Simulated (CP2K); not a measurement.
# Sb (P2_1/m) in CP2K: further runs

The runs below take Sb through single point, with PBE.

All numbers are computed with CP2K 2026.2; they aren't measurements. Logs are shortened: lines on timing, memory, paths and dates and some standing lists are left out, and cuts for length are marked.

**1. Starting point**

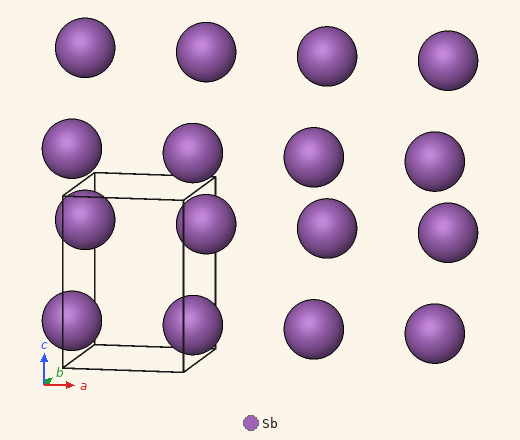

The structure, seen slightly off an axis (antimony purple).

This isn't the form of Sb at room conditions, which is rhombohedral.

**2. Single point, PBE**

The input, sb_scf.inp:

```
&GLOBAL
  PROJECT sb_scf
  RUN_TYPE ENERGY_FORCE
  PRINT_LEVEL LOW
&END GLOBAL
&FORCE_EVAL
  METHOD QS
  STRESS_TENSOR ANALYTICAL
  &DFT
    BASIS_SET_FILE_NAME BASIS_MOLOPT
    POTENTIAL_FILE_NAME GTH_POTENTIALS
    &MGRID
      CUTOFF 450
      REL_CUTOFF 60
      NGRIDS 4
    &END MGRID
    &QS
      METHOD GPW
      EPS_DEFAULT 1.0E-10
    &END QS
    &KPOINTS
      SCHEME MONKHORST-PACK 9 6 6
      GAMMA_CENTERED T
      SYMMETRY T
      SYMMETRY_BACKEND SPGLIB
    &END KPOINTS
    &SCF
      SCF_GUESS ATOMIC
      EPS_SCF 1.0E-6
      MAX_SCF 100
      ADDED_MOS 3
      CHOLESKY OFF
      EPS_EIGVAL 1.0E-7
      &DIAGONALIZATION ON
        ALGORITHM STANDARD
      &END DIAGONALIZATION
      &MIXING ON
        METHOD BROYDEN_MIXING
        ALPHA 0.4
        BETA 1.5
        NBUFFER 8
      &END MIXING
      &SMEAR ON
        METHOD FERMI_DIRAC
        ELECTRONIC_TEMPERATURE [K] 580.226
      &END SMEAR
    &END SCF
    &XC
      &XC_FUNCTIONAL PBE
      &END XC_FUNCTIONAL
    &END XC
    &PRINT
      &KPOINTS ON
      &END KPOINTS
      &MULLIKEN ON
      &END MULLIKEN
      &MO ON
        ENERGIES T
        OCCUPATION_NUMBERS T
        &EACH
          QS_SCF 0
        &END EACH
        ADD_LAST NUMERIC
      &END MO
    &END PRINT
  &END DFT
  &SUBSYS
    &CELL
      A 3.1224020000 0.0000000000 0.0000000000
      B 0.0000000000 4.3475180000 0.0000000000
      C -0.0389150000 0.0000000000 4.4058520000
      PERIODIC XYZ
    &END CELL
    &COORD
      SCALED
      Sb  0.0113890000 0.2500000000 0.2411660000
      Sb  0.9886110000 0.7500000000 0.7588340000
    &END COORD
    &KIND Sb
      BASIS_SET SZV-MOLOPT-SR-GTH-q5
      POTENTIAL GTH-PBE-q5
    &END KIND
    &PRINT
      &ATOMIC_COORDINATES ON
      &END ATOMIC_COORDINATES
      &CELL ON
      &END CELL
    &END PRINT
  &END SUBSYS
  &PRINT
    &FORCES ON
    &END FORCES
    &STRESS_TENSOR ON
    &END STRESS_TENSOR
  &END PRINT
&END FORCE_EVAL
```

Potentials or basis: GTH_POTENTIALS Sb GTH-PBE-q5; SZV-MOLOPT-SR-GTH basis.

Started as:

```
$ OMP_NUM_THREADS=1 cp2k.psmp -i sb_scf.inp -o sb_scf.out
```

sb_scf.out:

```text

 CP2K| version string:                                       CP2K version 2026.2
 CP2K| Input file name                                                sb_scf.inp

 GLOBAL| Force Environment number                                              1
 GLOBAL| Basis set file name                                        BASIS_MOLOPT
 GLOBAL| Potential file name                                      GTH_POTENTIALS
 GLOBAL| MM Potential file name                                     MM_POTENTIAL
 GLOBAL| Coordinate file name                                      __STD_INPUT__
 GLOBAL| Method name                                                        CP2K
 GLOBAL| Project name                                                     sb_scf
 GLOBAL| Run type                                                   ENERGY_FORCE
 GLOBAL| FFT library                                                       FFTW3
[... 8 lines left out ...]
 GLOBAL| CPU model name                                                  UNKNOWN

 CELL| Volume [angstrom^3]:                                            59.808114
 CELL| Vector a [angstrom]:       3.122     0.000     0.000   |a| =     3.122402
 CELL| Vector b [angstrom]:       0.000     4.348     0.000   |b| =     4.347518
 CELL| Vector c [angstrom]:      -0.039     0.000     4.406   |c| =     4.406024
 CELL| Angle (b,c), alpha [degree]:                                    90.000000
 CELL| Angle (a,c), beta  [degree]:                                    90.506056
 CELL| Angle (a,b), gamma [degree]:                                    90.000000
 CELL| Numerically orthorhombic:                                              NO
 CELL| Periodicity                                                           XYZ

 CELL_REF| Volume [angstrom^3]:                                        59.808114
 CELL_REF| Vector a [angstrom     3.122     0.000     0.000   |a| =     3.122402
 CELL_REF| Vector b [angstrom     0.000     4.348     0.000   |b| =     4.347518
 CELL_REF| Vector c [angstrom    -0.039     0.000     4.406   |c| =     4.406024
 CELL_REF| Angle (b,c), alpha [degree]:                                90.000000
 CELL_REF| Angle (a,c), beta  [degree]:                                90.506056
 CELL_REF| Angle (a,b), gamma [degree]:                                90.000000
 CELL_REF| Numerically orthorhombic:                                          NO
 CELL_REF| Periodicity                                                       XYZ
[... 9 lines left out ...]
 TOTAL NUMBERS AND MAXIMUM NUMBERS

  Total number of            - Atomic kinds:                                   1
                             - Atoms:                                          2
                             - Shell sets:                                     2
                             - Shells:                                         4
                             - Primitive Cartesian functions:                 10
                             - Cartesian basis functions:                      8
                             - Spherical basis functions:                      8

  Maximum angular momentum of- Orbital basis functions:                        1
                             - Local part of the GTH pseudopotential:          0
                             - Non-local part of the GTH pseudopotential:      4

 MODULE QUICKSTEP: ATOMIC COORDINATES IN ANGSTROM

   Atom Kind Element         X             Y             Z       Z(eff)     Mass
      1    1 Sb   51      0.026176      1.086879      1.062542   5.0000 121.7600
      2    1 Sb   51      3.057311      3.260638      3.343310   5.0000 121.7600

 SCF PARAMETERS         Density guess:                                    ATOMIC
                        --------------------------------------------------------
                        max_scf:                                             100
                        max_scf_history:                                       0
                        max_diis:                                              4
[... 5 lines left out ...]
                        --------------------------------------------------------
                        level_shift [a.u.]:                             0.000000
                        added MOs                                         3    0
                        --------------------------------------------------------
                        Mixing method:                            BROYDEN_MIXING
                                                charge density mixing in g-space
                        --------------------------------------------------------
[... 9 lines left out ...]
 *******************************************************************************
 BRILLOUIN| K-point scheme                                        Monkhorst-Pack
 BRILLOUIN| K-Point grid                                             9    6    6
 BRILLOUIN| Gamma-centered k-point mesh                                     ON
 BRILLOUIN| K-point symmetry accuracy                               0.100000E-05
 BRILLOUIN| K-Point point group symmetrization                                ON
 BRILLOUIN| Symmetry backend                                             SPGLIB
 BRILLOUIN| Symmetry reduction method                                    SPGLIB
 BRILLOUIN| Wavefunction type                                            COMPLEX
 BRILLOUIN| List of Kpoints [2 Pi/Bohr]                                      112
 BRILLOUIN| Number           Weight            X              Y              Z
 BRILLOUIN|     1           0.01235       -0.44444       -0.33333       -0.33333
 BRILLOUIN|     2           0.01235       -0.44444       -0.33333       -0.16667
 BRILLOUIN|     3           0.01235       -0.44444       -0.33333        0.00000
 BRILLOUIN|     4           0.01235       -0.44444       -0.33333        0.16667
 BRILLOUIN|     5           0.01235       -0.44444       -0.33333        0.33333
 BRILLOUIN|     6           0.01235       -0.44444       -0.33333        0.50000
[... 32 lines left out ...]
 BRILLOUIN|    39           0.00617       -0.33333        0.00000        0.00000
 BRILLOUIN|    40           0.00617       -0.33333        0.00000        0.16667
 [... further k-points ...]
 *******************************************************************************

 Extrapolation method: initial_guess

 Number of electrons:                                                         10
 Number of occupied orbitals:                                                  5
 Number of molecular orbitals:                                                 8

 Number of orbital functions:                                                  8
 Number of independent orbital functions:                                      8

 SCF WAVEFUNCTION OPTIMIZATION

  Step     Update method      Time    Convergence         Total energy    Change
  ------------------------------------------------------------------------------
     1 NoMix/Diag. 0.40E+00    0.3     0.44308256       -10.8893623407 -1.09E+01
     2 Broy./Diag. 0.40E+00    0.4     0.00145897       -11.1034724886 -2.14E-01
     3 Broy./Diag. 0.40E+00    0.4     0.00549679       -11.0236138209  7.99E-02
     4 Broy./Diag. 0.40E+00    0.4     0.00148369       -10.9977748185  2.58E-02
     5 Broy./Diag. 0.40E+00    0.4     0.00115117       -10.9807428185  1.70E-02
     6 Broy./Diag. 0.40E+00    0.4     0.00050339       -10.9818374442 -1.09E-03
     7 Broy./Diag. 0.40E+00    0.4     0.00011602       -10.9823358422 -4.98E-04
     8 Broy./Diag. 0.40E+00    0.4     0.00014689       -10.9830499260 -7.14E-04
     9 Broy./Diag. 0.40E+00    0.4     0.00004895       -10.9831096398 -5.97E-05
    10 Broy./Diag. 0.40E+00    0.4     0.00004742       -10.9831510344 -4.14E-05
    11 Broy./Diag. 0.40E+00    0.4     0.00000735       -10.9831818288 -3.08E-05
    12 Broy./Diag. 0.40E+00    0.4     0.00000121       -10.9831886699 -6.84E-06
    13 Broy./Diag. 0.40E+00    0.4     0.00000069       -10.9831923645 -3.69E-06

  *** SCF run converged in    13 steps ***

  Electronic density on regular grids:         -9.9999999988        0.0000000012
  Core density on regular grids:                9.9999999966       -0.0000000034
  Total charge density on r-space grids:       -0.0000000023
  Total charge density g-space grids:          -0.0000000023

  Overlap energy of the core charge distribution:               0.00000000007085
  Self energy of the core charge distribution:                -23.90633828592188
  Core Hamiltonian energy:                                      5.43025368726375
  Hartree energy:                                              10.36705916669919
  Exchange-correlation energy:                                 -2.87365615179410
  Electronic entropic energy:                                  -0.00051078088355
  Fermi energy:                                                 0.22972635148527

  Total energy:                                               -10.98319236447468
  Total energy (extrapolated to T->0):                        -10.98293697403291

 MO| EIGENVALUES AND OCCUPATION NUMBERS FOR K POINT 1
 MO|
 MO|  Index      Eigenvalue [a.u.]        Eigenvalue [eV]             Occupation
 MO|      1              -0.104604              -2.846408               2.000000
 MO|      2              -0.049391              -1.344000               2.000000
 MO|      3               0.062933               1.712486               2.000000
 MO|      4               0.086004               2.340274               2.000000
 MO|      5               0.105384               2.867646               2.000000
 MO|      6               0.153788               4.184780               2.000000
 MO|      7               0.384826              10.471649               0.000000
 MO|      8               0.459916              12.514944               0.000000
 MO| Sum:                                                              12.000000
 MO| E(Fermi):            0.229726 a.u.          6.251172 eV
 MO| Band gap:            0.048404 a.u.          1.317133 eV
[... 179 lines left out ...]
 MO| EIGENVALUES AND OCCUPATION NUMBERS FOR K POINT 14
 MO|
 MO|  Index      Eigenvalue [a.u.]        Eigenvalue [eV]             Occupation
 MO|      1              -0.154276              -4.198059               2.000000
 MO|      2               0.004921               0.133909               2.000000
 MO|      3               0.017729               0.482419               2.000000
 MO|      4               0.149621               4.071398               2.000000
 MO|      5               0.157681               4.290713               2.000000
 MO|      6               0.178491               4.856976               2.000000
 MO|      7               0.379644              10.330648               0.000000
 MO|      8               0.390439              10.624385               0.000000
 MO| Sum:                                                              12.000000
 MO| E(Fermi):            0.229726 a.u.          6.251172 eV
 MO| Band gap:            0.020810 a.u.          0.566263 eV

 [... the levels of further k-points ...]

 !-----------------------------------------------------------------------------!
                     Mulliken Population Analysis

 #  Atom  Element  Kind  Atomic population                           Net charge
       1     Sb       1          5.000000                             -0.000000
       2     Sb       1          5.000000                              0.000000
 # Total charge                             10.000000                 -0.000000

 !-----------------------------------------------------------------------------!

 ENERGY| Total FORCE_EVAL ( QS ) energy [hartree]            -10.983192823837133

 FORCES| Atomic forces [hartree/bohr]
 FORCES|   Atom     x               y               z               |f|
 FORCES|      1 -1.34398802E-03 -2.63854176E-14  5.80223769E-04   1.46388641E-03
 FORCES|      2  1.34398808E-03  2.69287440E-14 -5.80223741E-04   1.46388645E-03
 FORCES| Sum     6.38319172E-11  5.43326375E-16  2.80481055E-11
 FORCES| Total atomic force                                       6.97223771E-11

 STRESS| Analytical stress tensor [bar]
 STRESS|                        x                   y                   z
 STRESS|      x        3.87623796517E+04  -8.72920689874E-09   1.35387025540E+03
 STRESS|      y       -8.72920689874E-09   3.70970285574E+04  -1.43788857126E-08
 STRESS|      z        1.35387025540E+03  -1.43788857126E-08   3.45149752283E+04
 STRESS| 1/3 Trace                                             3.67914611458E+04
 STRESS| Determinant                                           4.95634704919E+13

 STRESS| Eigenvectors and eigenvalues of the analytical stress tensor [bar]
 STRESS|                        1                   2                   3
 STRESS| Eigenvalues   3.41201310830E+04   3.70970285574E+04   3.91572237971E+04
 STRESS|      x          -0.279977337392      0.000000000006      0.960006609637
 STRESS|      y           0.000000000004      1.000000000000     -0.000000000005
 STRESS|      z           0.960006609637     -0.000000000002      0.279977337392
```

It took 6.1 s on 1 thread of Arm Neoverse V2, shared host; peak memory 0.23 GiB.

What came out:

* Free energy: -298.8679 eV
* Pressure: 3.7 GPa
* Largest force: 0.075 eV/Å
* Band gap on the k mesh: none (metal or under the smearing width)

Forces in eV/Å, atoms in the order of the input:
```
Sb  -0.069  0.000  0.030
Sb   0.069  0.000 -0.030
```

Levels at points of the mesh, in eV from the Fermi level:
```csv
k point,band 2,band 3,band 4,band 5,band 6,band 7,band 8
"(0.00, 0.00, 0.00)",-7.65,-4.21,-4.08,2.95,3.18,3.23,6.66
"(0.00, 0.00, 0.50)",-10.93,-1.88,-1.24,-0.77,-0.64,4.48,4.89
"(0.00, 0.50, 0.00)",-11.14,-1.72,-1.72,-0.75,-0.75,4.70,4.70
"(0.00, 0.50, 0.50)",-10.37,-6.29,-6.29,4.86,4.86,5.13,5.13
```

Caveat: a minimal basis gives rough bond lengths, pressures and levels; the basis of atomic orbitals isn't converged, which shifts pressures, moduli and gaps. Spin-orbit coupling is left out, which matters for the levels of Sb.

(Part 1 of 2 ends here.)
